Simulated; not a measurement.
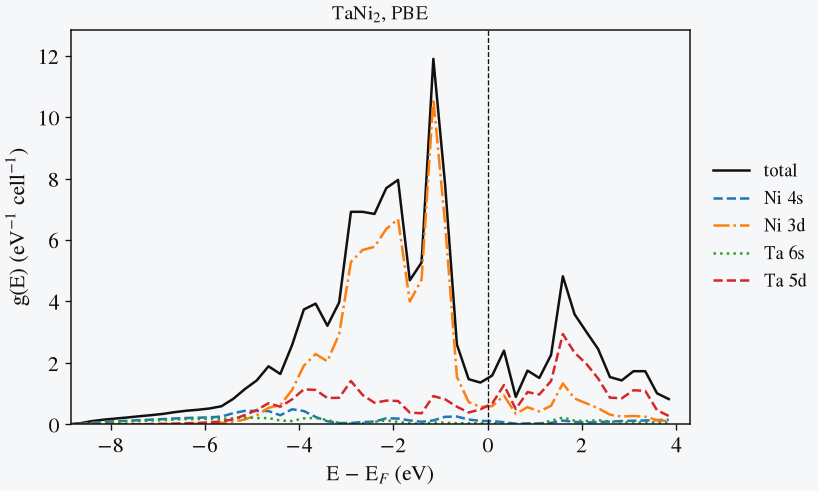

What does this figure show?

Density of states of TaNi$_{2}$, space group I4/mmm, 3 atoms in the cell, a database entry, rescaled. Level of theory: DFT with PBE, PAW plane waves, no spin polarisation, 11×11×11 k mesh, 420 eV cutoff, Fermi-Dirac smearing of 0.1 eV. Energies are counted from the Fermi level. The partial curves are projected on Löwdin-orthogonalised atomic shells.

It is a metal. The density of states at the Fermi level is about 1.5 per eV and cell (mean within 0.25 eV), or 0.49 per atom. By projected weight, the states within 0.3 eV of the Fermi level are Ta 5d (45 %) and Ni 3d (45 %). Over the range shown, the centre of the Ni 3d weight lies 1.7 eV below the Fermi level, and about 90 % of the shell is filled. The tallest peak in the window is at −1.2 eV; by projected weight it is Ni 3d almost alone.

The run has no spin polarisation, so a magnetic state may lie lower. The cell is at −5 GPa in this functional. Spin-orbit coupling is left out, which matters for Ta.

The run behind this (3 atoms in its input) needed 37 s of wall time on one thread (processor not recorded). The program was a development build.
